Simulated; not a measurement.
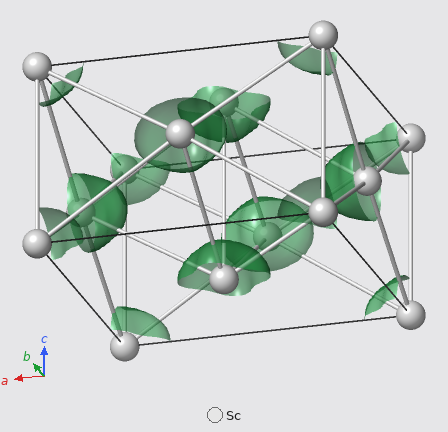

Figure 1: Sc. Density of the Kohn–Sham states from −0.25 to +0.25 eV about the Fermi level (the states at the Fermi level), scaled to one electron a cell: green surface at 0.02 1/Å³, in the conventional cell seen at an oblique angle.

Space group P4/nmm. This isn't the usual form at ambient conditions. The cell comes from a database of computed structures, not from a measurement.

Level of theory: DFT PBE, scalar-relativistic, plane waves, PAW.

The plotted fields are those of the smooth pseudo-waves, so they aren't physical inside the PAW spheres.

Which atoms and orbitals make up these states?

Answer. Projected on a minimal set of atomic orbitals (Löwdin), they are Sc 3d (over 95 %).

Of two timed runs behind this (inputs of 4 atoms), the shorter took 16 s of wall time and the longer 51 s, on one thread of Arm Neoverse N1. The hosts were shared, and the program was a development build.
